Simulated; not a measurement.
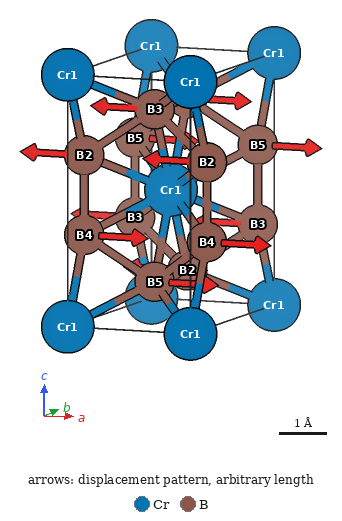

One vibrational mode of a crystal of CrB4 at the zone centre. The red arrows give the relative displacements of the atoms. The picture is a ball-and-stick view of the conventional cell (2 times the calculation's cell), seen slightly off an axis. Lengths and directions refer to the drawn axes.

Level of theory: DFT PBE, scalar-relativistic, plane waves, PAW.

The input:
```yaml
crystal:
  lattice:
    - [-1.4282147372, 2.3725507971, 2.740448856]
    - [1.4282147372, -2.3725507971, 2.740448856]
    - [1.4282147372, 2.3725507971, -2.740448856]
  atoms:
    - { symbol: Cr, position: [0.0, 0.0, 0.0] }
    - { symbol: B, position: [0.8540129644, 0.6580123731, 0.1960005913] }
    - { symbol: B, position: [0.1459870356, 0.3419876269, 0.8039994087] }
    - { symbol: B, position: [0.5379882183, 0.3419876269, 0.1960005913] }
    - { symbol: B, position: [0.4620117817, 0.6580123731, 0.8039994087] }
basis:
  ecutwfc: 420
kpoints:
  mp_grid: { grid: [16, 16, 16] }
hamiltonian:
  xc: pbe
scf:
  occupations: { method: fermi_dirac, width: 0.15 }
output:
  eigenvalues: true
phonons:
  method: dfpt
  eigenvectors: true
```

Command:
```bash
dft run input.yaml --threads 1 --pin off --max-ram 2560MiB --backend cpu --events-out ev --progress --plain --runs-dir out
```

The frequencies depend somewhat on the k-mesh and the smearing.

Describe the mode and give its frequency.

This is the A_u mode at 471 cm⁻¹, optical level 3 of 12, counted from below, silent by symmetry (neither infrared- nor Raman-active). The Cr atoms stay at rest; all motion is along a; atoms of one kind move against one another, with no net shift of their sublattice; it mainly bends the B–Cr, B–B bonds.

Timing: the PBE phonon run behind this took 6.8 min of wall time on one thread of AMD EPYC 9R45 (Zen 5), with a peak memory of 2.1 GiB. The host was shared with other jobs. The program was a development build.
